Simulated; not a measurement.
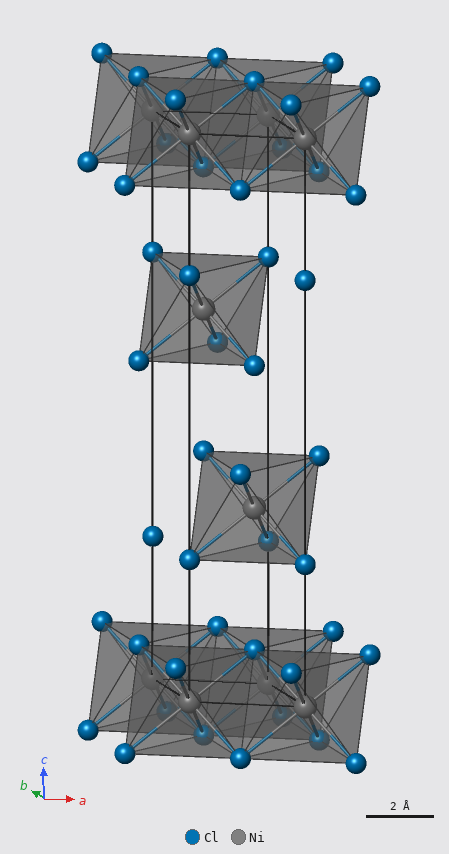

Polyhedral representation of a periodic structure, projected slightly off an axis. The drawn cell (a repeat of the simulation cell) is outlined; an atom on or near a face, edge or corner is repeated at each equivalent position. Some atoms of the next cells are drawn as well.

NiCl$_{2}$, a = 3.519 Å, b = 3.519 Å, c = 17.346 Å, α = 89.92°, β = 90.08°, γ = 119.54°. Strictly the space group is C2/m (No. 12, within 0.01 Å). It is a distorted form of a rhombohedral (trigonal R) structure, space group R-3m (No. 166) within 0.25 Å: cadmium chloride (CdCl₂) type. Its origin is a structure as deposited in the Crystallography Open Database. Earlier steps of the study, as a rule a relaxation of our own, may have changed the cell and positions, so they can lie some per cent off the listed ones. It was run through an electronic-structure code as a DFT input.

This one geometry was computed with an electronic-structure code (DFT, plane waves, PAW) at four levels of theory: PBE+U (U_eff = 5.20 eV on Ni d), PBE, PBE+U (U_eff = 7.20 eV on Ni d) and LDA.

### Which level gives the highest pressure at this volume, and what does that say about its equilibrium volume?

Highest: PBE+U (U_eff = 7.20 eV on Ni d) (-1.7 GPa), which points to the largest equilibrium volume. Lowest, with the smallest volume: LDA (-10.8 GPa). Levels within 0.5 GPa of each other can't be told apart.

### How does the band gap change with the level of theory?

LDA: a gap of 0.66 eV on the k-mesh; PBE: a gap of 1.11 eV on the k-mesh; PBE+U (U_eff = 5.20 eV on Ni d): a gap of 2.56 eV on the k-mesh; PBE+U (U_eff = 7.20 eV on Ni d): a gap of 3.17 eV on the k-mesh.

### Collect the results in a table.

| level | cutoff (eV) | k-mesh of the run's cell | gap (eV) | pressure (GPa) | absolute moment (μB/atom) |
| --- | --- | --- | --- | --- | --- |
| PBE+U (U_eff = 5.20 eV on Ni d) | 420 | 8×8×4 | 2.56 | -2.5 | 0.68 |
| PBE | 420 | 12×12×6 | 1.11 | -4.4 | 0.69 |
| PBE+U (U_eff = 7.20 eV on Ni d) | 420 | 8×8×4 | 3.17 | -1.7 | 0.68 |
| LDA | 420 | 12×12×6 | 0.66 | -10.8 | 0.68 |

Gaps are taken on the k-mesh, the band path or extra points of each run.

Cost: 4 timed runs behind this (inputs of 3 atoms) took 2.6 to 21 s of wall time each, on 4 threads of various Arm Neoverse and Intel Xeon processors. Among them: PBE+U single point, 8.8 s; LDA single point, 15 s; PBE single point, 21 s. Launch command: `dft run input.yaml --threads 4 --pin off --max-ram 9216MiB --backend cpu --events-out ev --progress --plain --runs-dir out`. The times give a sense of scale, and aren't a controlled comparison. The hosts were shared with other jobs. The program was a development build.
